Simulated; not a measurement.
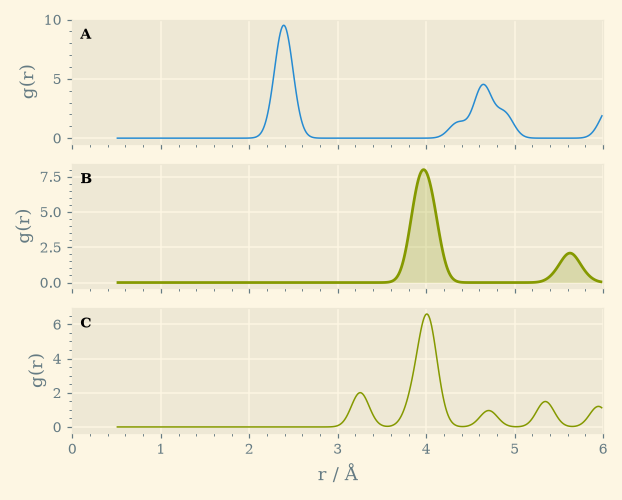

Partial pair correlation functions g(r) computed from the static structure of Zn8Se7 (periodic cell with a defect put in), each distance broadened by a Gaussian of σ = 0.10 Å. Structure used: coordinates from a relaxation in a fixed cell with DFT PBEsol, scalar-relativistic, plane waves, PAW.

Space group F-43m (No. 216). a = 11.266 Å, b = 11.266 Å, c = 11.266 Å, α = 90.00°, β = 90.00°, γ = 90.00°
| atom | site | symmetry | x | y | z |
| --- | --- | --- | --- | --- | --- |
| Zn | 16e | .3m | 0.6212 | 0.1212 | 0.8788 |
| Zn | 16e | .3m | 0.3523 | 0.3523 | 0.8523 |
| Se | 24g | 2.mm | 0.2500 | 0.7500 | 0.9938 |
| Se | 4b | -43m | 0.5000 | 0.0000 | 0.0000 |

### Assign each lettered curve to its atom pair.

panel A is Zn–Se (first distance 2.36–2.38 Å); panel B is Se–Se (first distance 3.89 Å); panel C is Zn–Zn (first distance 3.26 Å).

### Give the first two coordination shells of each pair (distances closer than 0.12 Å counted as one shell; neighbours averaged over all atoms of the first element).

```tsv
pair	first shell (Å)	neighbours in it	second shell (Å)	neighbours in the second
Zn–Se	2.36–2.43	3.5 Se per Zn	4.36	1.5
Se–Se	3.89–4.08	10.29 Se per Se	5.49	0.86
Zn–Zn	3.26	1.5 Zn per Zn	3.86	1.5
```

Time and hardware: the PBEsol relaxation behind this (15 atoms in its input) took 58 s of wall time on 4 threads of Intel Xeon Platinum 8488C (Sapphire Rapids), with a peak memory of 1.3 GiB. Command: `dft run input.yaml --threads 4 --pin off --max-ram 9216MiB --backend cpu --events-out ev --progress --plain --runs-dir out`. The host was shared, and the program was a development build.
